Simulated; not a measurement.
# TiRh (P4/mmm): settings compared

The runs below take TiRh through single point, equation of state, with PBEsol, LDA.

Program: an electronic-structure code. These are calculated values, not measurements. Logs are shortened: lines on timing, memory, paths and dates and some standing lists are left out, and cuts for length are marked.

### 1 The crystal as given

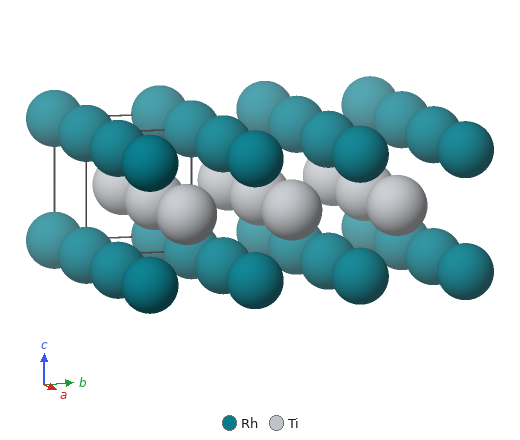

The structure, seen slightly off an axis (rhodium blue, titanium light grey).

### 2 Single point, PBEsol, 14.06 Å³/atom (volume scaled by 0.94)

input.yaml

```yaml
crystal:
  lattice:
    - [2.9270032928, 0.0, 0.0]
    - [0.0, 2.9270032928, 0.0]
    - [0.0, 0.0, 3.2816134642]
  atoms:
    - { symbol: Rh, position: [0.0, 0.0, 0.0] }
    - { symbol: Ti, position: [0.5, 0.5, 0.5] }
kpoints:
  mp_grid: { grid: [9, 9, 8] }
scf:
  occupations: { method: fermi_dirac, width: 0.05 }
hamiltonian:
  xc: pbesol
  pseudopotentials: { kind: all_electron, lapw: { basis_error: 0.0005 } }
output:
  forces: true
  stress: true
  eigenvalues: true
```

Potentials or basis: all-electron LAPW, scalar-relativistic.

Started as:

```
$ dft run input.yaml --threads 1 --pin off --max-ram 3072MiB --backend cpu --events-out ev --progress --plain --runs-dir out
```

Output:

```text
Warning: RAYON_NUM_THREADS=1 ignored (pool sized by the plan → 1); use --threads N
LAPW: plane waves up to 8.813 Å⁻¹, error target 5.0e-4 eV per atom; small_component_spin mean_spin; Ti in spheres of 1.295 Å, 12 of its electrons in bands, Dirac shells []; Rh in spheres of 1.347 Å, 27 of its electrons in bands, Dirac shells [] (how accurate: hamiltonian.pseudopotentials.lapw.basis_error, Limitations)
Engine: dft, aarch64-unknown-linux-gnu
Pseudopotentials: kind: all_electron
Pseudopotential: Rh, LAPW, valence charge 27, lapw/all_electron/scalar/gaussian/Rh, Koelling and Harmon's equation, gaussian nucleus
Pseudopotential: Ti, LAPW, valence charge 12, lapw/all_electron/scalar/gaussian/Ti, Koelling and Harmon's equation, gaussian nucleus
Functional definition: PBEsol
  exchange = pbesol_x
  correlation = pbesol_c
Crystal: 2 atoms, lattice volume = 28.115 Å³
Basis set: ecut = 295.9014662662248 eV, 321 PW (Γ), exchange–correlation at level 2
Bands: 24, of which v1, the nominal top of the filled ones, is band 20 counted from 1 (19 counted from 0)
Symmetry: 16 space group operations
Space group: P4/mmm (ITA 123), of the structure as read, at distance tolerance 3.0e-5 Å
k-points: 75 of 648
Non-local potential: Rh, projectors of the file, none
Non-local potential: Ti, projectors of the file, none
Initial density: superposition of atomic densities (chi_scale 0.1, normalization cell, long waves kept (reshape's long-wave potential 0.00 eV rms))
Initial wavefunctions: plane waves of lowest kinetic energy (no species holds an atomic orbital)
Functional: x = pbesol(κ = 0.804, μ = 0.12345679012345678), c = pbesol(β = 0.046)
iter 1 solved again at ethr=3.33e-3 eV; its pass at ethr=1.00e-1 eV (dr2=1.30e0 eV) is discarded
SCF iter   1: F=—  HF=-153333.399995 eV  |F-HF|=—  |Δ(HF+E_count)|=         —  Δρ=6.18e-2  dr2=1.30e0  ethr=3.33e-3  ⟨swp⟩=2.0  Hψ=12157  notcnv=0
preconditioner: auto → Kerker (q_TF=auto, 2.881 Å⁻¹)  [metal: Δε(μ)=0.008 eV  Ē_g=5.082 eV  σ=0.050 eV  W_gap=0.04  n_scr=14 (ndim 8)  ℏωp=25.3 eV  f_vac=0.000  D(μ)=2.84/eV (n_scr^D=28)]
SCF iter   2: F=—  HF=-153334.493832 eV  |F-HF|=—  |Δ(HF+E_count)|=    1.09e0  Δρ=9.49e-2  dr2=4.47e0  ethr=3.33e-3  ⟨swp⟩=2.3  Hψ=5357  notcnv=0  recentre
iter 3 solved again at ethr=1.61e-4 eV; its pass at ethr=3.33e-3 eV (dr2=6.28e-2 eV) is discarded
SCF iter   3: F=—  HF=-153332.309702 eV  |F-HF|=—  |Δ(HF+E_count)|=    2.18e0  Δρ=1.83e-2  dr2=6.29e-2  ethr=1.61e-4  ⟨swp⟩=2.0  Hψ=9152  notcnv=0
SCF iter   4: F=—  HF=-153332.231399 eV  |F-HF|=—  |Δ(HF+E_count)|=         —  Δρ=6.24e-3  dr2=9.01e-3  ethr=1.61e-4  ⟨swp⟩=2.1  Hψ=5705  notcnv=0
the basis was enlarged: its passes take 1.2 MiB over the memory plan, 1 of 1 planned eigensolver slots
SCF iter   5: F=—  HF=-153332.233336 eV  |F-HF|=—  |Δ(HF+E_count)|=   1.94e-3  Δρ=5.73e-3  dr2=1.36e-2  ethr=2.31e-5  ⟨swp⟩=2.0  Hψ=5439  notcnv=0
SCF iter   6: F=—  HF=-153332.229950 eV  |F-HF|=—  |Δ(HF+E_count)|=   3.39e-3  Δρ=2.53e-3  dr2=2.58e-3  ethr=2.31e-5  ⟨swp⟩=2.0  Hψ=5349  notcnv=0
SCF iter   7: F=—  HF=-153332.229584 eV  |F-HF|=—  |Δ(HF+E_count)|=   3.66e-4  Δρ=5.33e-4  dr2=1.04e-4  ethr=6.62e-6  ⟨swp⟩=2.0  Hψ=5415  notcnv=0
SCF iter   8: F=—  HF=-153332.229564 eV  |F-HF|=—  |Δ(HF+E_count)|=   2.03e-5  Δρ=3.31e-4  dr2=5.36e-5  ethr=2.66e-7  ⟨swp⟩=2.0  Hψ=5419  notcnv=0
SCF iter   9: F=—  HF=-153332.229553 eV  |F-HF|=—  |Δ(HF+E_count)|=   1.12e-5  Δρ=6.45e-5  dr2=1.44e-6  ethr=1.37e-7  ⟨swp⟩=2.0  Hψ=5418  notcnv=0
SCF iter  10: F=—  HF=-153332.229552 eV  |F-HF|=—  |Δ(HF+E_count)|=   7.36e-7  Δρ=1.47e-5  dr2=1.02e-7  ethr=3.70e-9  ⟨swp⟩=2.0  Hψ=5418  notcnv=0
SCF iter  11: F=-153332.229552 eV  HF=-153332.229552 eV  |F-HF|=2.08e-8  |Δ(HF+E_count)|=   1.18e-8  Δρ=6.12e-6  dr2=1.88e-8  ethr=2.62e-10  ⟨swp⟩=2.0  Hψ=5418  notcnv=0
SCF 1 converged in 11 iterations: F = -153332.229552 eV  dr2 = 1.88e-8
SCF converged after 11 iterations
Free energy (F): -153332.229552 eV
Harris-Foulkes:  -153332.229552 eV  (|F-HF|=2.08e-8)
Internal energy: -153332.209899 eV  (E = F + TS)
E sigma→0 (E₀):  -153332.219725 eV
Entropy (-TS):   -0.019653 eV (-9.826 meV/atom)
Fermi energy:    21.066556 eV
--- Per-component energies (eV) ---
  E_band       = -2946.837952
  E_kinetic    = 158975.428420
  E_xc         = -4838.982862
  E_electrostatic = -307468.655458  (all electrons and nuclei)
  E_smearing   = -0.019653  (= −TS)
  E_closure    = 0.000000  (closes the sum)
  E_atoms      = -153315.383063  (free atoms, spherical and without spin; not in F)
  Σ components = -153332.229552   (vs F -153332.229552, Δ=0.00e0)
  Basis errors (estimates in eV, not in F): energy 9.3e-5 per atom: plane waves 7.9e-5 (4.1e-5 summed), levels above the bands 2.7e-24, relativity 1.4e-8, radial functions 1.4e-5, core shells 6.3e-7; eigenvalues (radial functions only) 8.5e-7; not estimated: angular momenta, meshes, grids; target (lapw.basis_error) 5.0e-4; muffin-tin radii Ti 1.295 Å, Rh 1.347 Å
--- Forces (eV/Å), atoms counted from 1 ---
  atom   1  Rh    -0.00000000    -0.00000000     0.00000000
  atom   2  Ti    -0.00000000    -0.00000000     0.00000000
  max |Σ_I F_I| component: 6.31e-30 eV/Å
--- Stress (GPa, compression-positive) ---
        4.936146       0.000000       0.000000
        0.000000       4.936146       0.000000
        0.000000       0.000000       8.247268
  P = ⅓ Tr σ = 6.0399 GPa (60.399 kbar)
--- Band table (eV; the first three rows and the last of 75) ---
  k-point 0: bands = ["-276.0685", "-276.0677", "-276.0516", "-276.0516", "-276.0285", "-57.8629", "-36.0288", "-25.7607", "-25.7223", "-25.7223", "-12.3346", "-12.2154", "-12.2154", "13.3284", "15.4090", "15.5386", "18.4451", "18.4451", "19.1845", "21.4072", "22.4024", "23.8300", "23.9527", "23.9527"]
  k-point 1: bands = ["-276.0685", "-276.0677", "-276.0516", "-276.0516", "-276.0285", "-57.8625", "-36.0284", "-25.7653", "-25.7215", "-25.7215", "-12.3567", "-12.2162", "-12.2162", "13.6025", "15.5831", "15.6505", "18.4652", "18.4652", "19.2419", "21.1781", "22.3578", "23.5800", "23.5800", "23.7325"]
  k-point 2: bands = ["-276.0685", "-276.0677", "-276.0516", "-276.0516", "-276.0285", "-57.8615", "-36.0274", "-25.7764", "-25.7193", "-25.7193", "-12.4098", "-12.2181", "-12.2181", "14.3546", "15.9574", "16.0483", "18.5268", "18.5268", "19.3904", "20.5994", "22.1144", "22.8110", "22.8110", "23.4884"]
  k-point 74: bands = ["-276.0685", "-276.0677", "-276.0516", "-276.0516", "-276.0285", "-57.8352", "-35.9440", "-25.8648", "-25.8641", "-25.7721", "-12.5244", "-12.5229", "-12.4049", "16.5531", "16.9083", "16.9853", "18.9467", "19.1274", "19.2369", "20.0138", "20.8751", "23.4582", "24.0177", "29.2933"]
```

Run time: 23 s. Hardware: 1 thread of Arm Neoverse V2, shared host; peak memory 0.43 GiB.

What came out:

```yaml
Free_energy: -153332.2296 eV
Pressure: 6.0 GPa
Band_gap_on_the_k_mesh: none (metal or under the smearing width)
```

### 3 Single point, PBEsol, 14.36 Å³/atom (volume scaled by 0.96)

input.yaml, as its differences from that of step 2:

```diff
@@ -2,5 +2,5 @@
   lattice:
-    - [2.9270032928, 0.0, 0.0]
-    - [0.0, 2.9270032928, 0.0]
-    - [0.0, 0.0, 3.2816134642]
+    - [2.9476166712, 0.0, 0.0]
+    - [0.0, 2.9476166712, 0.0]
+    - [0.0, 0.0, 3.3047241796]
   atoms:
```

Potentials or basis: all-electron LAPW, scalar-relativistic.

Started as:

```
$ dft run input.yaml --threads 1 --pin off --max-ram 3072MiB --backend cpu --events-out ev --progress --plain --runs-dir out
```

Wall time 22 s (1 thread of Arm Neoverse V2, shared host); peak memory 0.43 GiB.

Results (log left out):

| Property | Result |
| --- | --- |
| Free energy | -153332.2431 eV |
| Pressure | 1.3 GPa |
| Band gap on the k mesh | none (metal or under the smearing width) |

### 4 Single point, PBEsol, 14.66 Å³/atom (volume scaled by 0.98)

input.yaml, as its differences from that of step 3:

```diff
@@ -2,5 +2,5 @@
   lattice:
-    - [2.9476166712, 0.0, 0.0]
-    - [0.0, 2.9476166712, 0.0]
-    - [0.0, 0.0, 3.3047241796]
+    - [2.9679457045, 0.0, 0.0]
+    - [0.0, 2.9679457045, 0.0]
+    - [0.0, 0.0, 3.3275161011]
   atoms:
```

Started as:

```
$ dft run input.yaml --threads 1 --pin off --max-ram 3072MiB --backend cpu --events-out ev --progress --plain --runs-dir out
```

Run time: 24 s. Hardware: 1 thread of Arm Neoverse V2, shared host; peak memory 0.43 GiB.

The run converged. Its results:

| Quantity | Value |
| --- | --- |
| Free energy | -153332.2399 eV |
| Pressure | -2.9 GPa |
| Band gap on the k mesh | none (metal or under the smearing width) |

### 5 Single point, PBEsol, 14.95 Å³/atom

input.yaml, as its differences from that of step 4:

```diff
@@ -2,5 +2,5 @@
   lattice:
-    - [2.9679457045, 0.0, 0.0]
-    - [0.0, 2.9679457045, 0.0]
-    - [0.0, 0.0, 3.3275161011]
+    - [2.988, 0.0, 0.0]
+    - [0.0, 2.988, 0.0]
+    - [0.0, 0.0, 3.35]
   atoms:
```

Started as:

```
$ dft run input.yaml --threads 1 --pin off --max-ram 3072MiB --backend cpu --events-out ev --progress --plain --runs-dir out
```

Run time: 24 s. Hardware: 1 thread of Arm Neoverse V2, shared host; peak memory 0.43 GiB.

The run converged. Its results:

```yaml
Free_energy: -153332.2217 eV
Pressure: -6.7 GPa
Band_gap_on_the_k_mesh: none (metal or under the smearing width)
```

### 6 Single point, PBEsol, 15.25 Å³/atom (volume scaled by 1.02)

input.yaml, as its differences from that of step 5:

```diff
@@ -2,5 +2,5 @@
   lattice:
-    - [2.988, 0.0, 0.0]
-    - [0.0, 2.988, 0.0]
-    - [0.0, 0.0, 3.35]
+    - [3.0077886562, 0.0, 0.0]
+    - [0.0, 3.0077886562, 0.0]
+    - [0.0, 0.0, 3.372186077]
   atoms:
```

Potentials or basis: all-electron LAPW, scalar-relativistic.

Started as:

```
$ dft run input.yaml --threads 1 --pin off --max-ram 3072MiB --backend cpu --events-out ev --progress --plain --runs-dir out
```

Wall time 24 s (1 thread of Arm Neoverse V2, shared host); peak memory 0.43 GiB.

Results (log left out):

```
Free energy            : -153332.1901 eV
Pressure               : -10.1 GPa
Band gap on the k mesh : none (metal or under the smearing width)
```

### 7 Single point, PBEsol, 15.55 Å³/atom (volume scaled by 1.04)

input.yaml, as its differences from that of step 6:

```diff
@@ -2,5 +2,5 @@
   lattice:
-    - [3.0077886562, 0.0, 0.0]
-    - [0.0, 3.0077886562, 0.0]
-    - [0.0, 0.0, 3.372186077]
+    - [3.0273202986, 0.0, 0.0]
+    - [0.0, 3.0273202986, 0.0]
+    - [0.0, 0.0, 3.3940840028]
   atoms:
```

Started as:

```
$ dft run input.yaml --threads 1 --pin off --max-ram 3072MiB --backend cpu --events-out ev --progress --plain --runs-dir out
```

It took 24 s on 1 thread of Arm Neoverse V2, shared host; peak memory 0.43 GiB.

The run converged. Its results:

```yaml
Free_energy: -153332.1466 eV
Pressure: -13.1 GPa
Band_gap_on_the_k_mesh: none (metal or under the smearing width)
```

### 8 Single point, PBEsol, 15.85 Å³/atom (volume scaled by 1.06)

input.yaml, as its differences from that of step 7:

```diff
@@ -2,5 +2,5 @@
   lattice:
-    - [3.0273202986, 0.0, 0.0]
-    - [0.0, 3.0273202986, 0.0]
-    - [0.0, 0.0, 3.3940840028]
+    - [3.0466031134, 0.0, 0.0]
+    - [0.0, 3.0466031134, 0.0]
+    - [0.0, 0.0, 3.4157029551]
   atoms:
```

Started as:

```
$ dft run input.yaml --threads 1 --pin off --max-ram 3072MiB --backend cpu --events-out ev --progress --plain --runs-dir out
```

Run time: 22 s. Hardware: 1 thread of Arm Neoverse V2, shared host; peak memory 0.43 GiB.

It converged, with:

```yaml
Free_energy: -153332.0924 eV
Pressure: -15.8 GPa
Band_gap_on_the_k_mesh: none (metal or under the smearing width)
```

### 9 Single point, LDA, 14.06 Å³/atom (volume scaled by 0.94)

input.yaml

```yaml
crystal:
  lattice:
    - [2.9270032928, 0.0, 0.0]
    - [0.0, 2.9270032928, 0.0]
    - [0.0, 0.0, 3.2816134642]
  atoms:
    - { symbol: Rh, position: [0.0, 0.0, 0.0] }
    - { symbol: Ti, position: [0.5, 0.5, 0.5] }
kpoints:
  mp_grid: { grid: [9, 9, 8] }
scf:
  occupations: { method: fermi_dirac, width: 0.05 }
hamiltonian:
  xc: lda
  pseudopotentials: { kind: all_electron, lapw: { basis_error: 0.001 } }
output:
  forces: true
  stress: true
  eigenvalues: true
```

Potentials or basis: all-electron LAPW, scalar-relativistic.

Started as:

```
$ dft run input.yaml --threads 1 --pin off --max-ram 3072MiB --backend cpu --events-out ev --progress --plain --runs-dir out
```

It took 18 s on 1 thread of Arm Neoverse V2, shared host; peak memory 0.39 GiB.

The run converged. Its results:

* Free energy: -153248.7876 eV
* Pressure: 0.2 GPa
* Band gap on the k mesh: none (metal or under the smearing width)

### 10 Single point, LDA, 14.36 Å³/atom (volume scaled by 0.96)

input.yaml, as its differences from that of step 9:

```diff
@@ -2,5 +2,5 @@
   lattice:
-    - [2.9270032928, 0.0, 0.0]
-    - [0.0, 2.9270032928, 0.0]
-    - [0.0, 0.0, 3.2816134642]
+    - [2.9476166712, 0.0, 0.0]
+    - [0.0, 2.9476166712, 0.0]
+    - [0.0, 0.0, 3.3047241796]
   atoms:
```

Started as:

```
$ dft run input.yaml --threads 1 --pin off --max-ram 3072MiB --backend cpu --events-out ev --progress --plain --runs-dir out
```

It took 19 s on 1 thread of Arm Neoverse V2, shared host; peak memory 0.39 GiB.

It converged, with:

```yaml
Free_energy: -153248.7799 eV
Pressure: -4.3 GPa
Band_gap_on_the_k_mesh: none (metal or under the smearing width)
```

### 11 Single point, LDA, 14.66 Å³/atom (volume scaled by 0.98)

input.yaml, as its differences from that of step 10:

```diff
@@ -2,5 +2,5 @@
   lattice:
-    - [2.9476166712, 0.0, 0.0]
-    - [0.0, 2.9476166712, 0.0]
-    - [0.0, 0.0, 3.3047241796]
+    - [2.9679457045, 0.0, 0.0]
+    - [0.0, 2.9679457045, 0.0]
+    - [0.0, 0.0, 3.3275161011]
   atoms:
```

Started as:

```
$ dft run input.yaml --threads 1 --pin off --max-ram 3072MiB --backend cpu --events-out ev --progress --plain --runs-dir out
```

Run time: 18 s. Hardware: 1 thread of Arm Neoverse V2, shared host; peak memory 0.38 GiB.

It converged, with:

```yaml
Free_energy: -153248.7562 eV
Pressure: -8.3 GPa
Band_gap_on_the_k_mesh: none (metal or under the smearing width)
```

### 12 Single point, LDA, 14.95 Å³/atom

input.yaml, as its differences from that of step 11:

```diff
@@ -2,5 +2,5 @@
   lattice:
-    - [2.9679457045, 0.0, 0.0]
-    - [0.0, 2.9679457045, 0.0]
-    - [0.0, 0.0, 3.3275161011]
+    - [2.988, 0.0, 0.0]
+    - [0.0, 2.988, 0.0]
+    - [0.0, 0.0, 3.35]
   atoms:
```

Potentials or basis: all-electron LAPW, scalar-relativistic.

Started as:

```
$ dft run input.yaml --threads 1 --pin off --max-ram 3072MiB --backend cpu --events-out ev --progress --plain --runs-dir out
```

It took 18 s on 1 thread of Arm Neoverse V2, shared host; peak memory 0.39 GiB.

Results (log left out):

* Free energy: -153248.7183 eV
* Pressure: -11.9 GPa
* Band gap on the k mesh: none (metal or under the smearing width)

### 13 Single point, LDA, 15.25 Å³/atom (volume scaled by 1.02)

input.yaml, as its differences from that of step 12:

```diff
@@ -2,5 +2,5 @@
   lattice:
-    - [2.988, 0.0, 0.0]
-    - [0.0, 2.988, 0.0]
-    - [0.0, 0.0, 3.35]
+    - [3.0077886562, 0.0, 0.0]
+    - [0.0, 3.0077886562, 0.0]
+    - [0.0, 0.0, 3.372186077]
   atoms:
```

Started as:

```
$ dft run input.yaml --threads 1 --pin off --max-ram 3072MiB --backend cpu --events-out ev --progress --plain --runs-dir out
```

Wall time 19 s (1 thread of Arm Neoverse V2, shared host); peak memory 0.39 GiB.

It converged, with:

```yaml
Free_energy: -153248.6677 eV
Pressure: -15.1 GPa
Band_gap_on_the_k_mesh: none (metal or under the smearing width)
```

### 14 Single point, LDA, 15.55 Å³/atom (volume scaled by 1.04)

input.yaml, as its differences from that of step 13:

```diff
@@ -2,5 +2,5 @@
   lattice:
-    - [3.0077886562, 0.0, 0.0]
-    - [0.0, 3.0077886562, 0.0]
-    - [0.0, 0.0, 3.372186077]
+    - [3.0273202986, 0.0, 0.0]
+    - [0.0, 3.0273202986, 0.0]
+    - [0.0, 0.0, 3.3940840028]
   atoms:
```

Started as:

```
$ dft run input.yaml --threads 1 --pin off --max-ram 3072MiB --backend cpu --events-out ev --progress --plain --runs-dir out
```

Wall time 18 s (1 thread of Arm Neoverse V2, shared host); peak memory 0.39 GiB.

It converged, with:

- Free energy: -153248.6058 eV
- Pressure: -18.0 GPa
- Band gap on the k mesh: none (metal or under the smearing width)

### 15 Single point, LDA, 15.85 Å³/atom (volume scaled by 1.06)

input.yaml, as its differences from that of step 14:

```diff
@@ -2,5 +2,5 @@
   lattice:
-    - [3.0273202986, 0.0, 0.0]
-    - [0.0, 3.0273202986, 0.0]
-    - [0.0, 0.0, 3.3940840028]
+    - [3.0466031134, 0.0, 0.0]
+    - [0.0, 3.0466031134, 0.0]
+    - [0.0, 0.0, 3.4157029551]
   atoms:
```

Potentials or basis: all-electron LAPW, scalar-relativistic.

Started as:

```
$ dft run input.yaml --threads 1 --pin off --max-ram 3072MiB --backend cpu --events-out ev --progress --plain --runs-dir out
```

It took 18 s on 1 thread of Arm Neoverse V2, shared host; peak memory 0.39 GiB.

The run converged. Its results:

```yaml
Free_energy: -153248.5339 eV
Pressure: -20.5 GPa
Band_gap_on_the_k_mesh: none (metal or under the smearing width)
```

### 16 Equation of state, LDA

This step only gathers the single runs of the series.

What came out:

```yaml
Equilibrium_volume: "14.07 Å³/atom (rough: see the caveat)"
Bulk_modulus_at_fixed_shape_and_positions: 225 GPa (rough)
```

Energy against volume, from the lowest point:
```
volume (Å³/atom)  energy (meV/atom)
          14.057               0.00
          14.356               3.85
          14.656              15.68
          14.955              34.64
          15.254              59.94
          15.553              90.89
          15.852             126.86
```

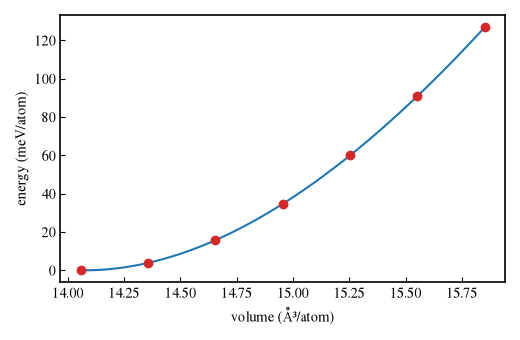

E(V) and its fit.

Caveat: the fit and the pressures disagree, or the minimum lies at the end of the range; the cell was scaled at fixed shape and fractional positions, which overstates the stiffness of a crystal with free parameters, most of all of layers and chains.

### 17 For comparison

An earlier run on the cell as given: functional PBEsol; potentials or basis all-electron LAPW, scalar-relativistic; cutoff 263 eV (chosen from the basis error); basis error allowed 0.001 eV/atom; k mesh 9 × 9 × 8; occupations fermi-dirac, width 0.05 eV; no spin polarisation.

* Pressure: -6.7 GPa
* Band gap on the k mesh: none (metal or under the smearing width)
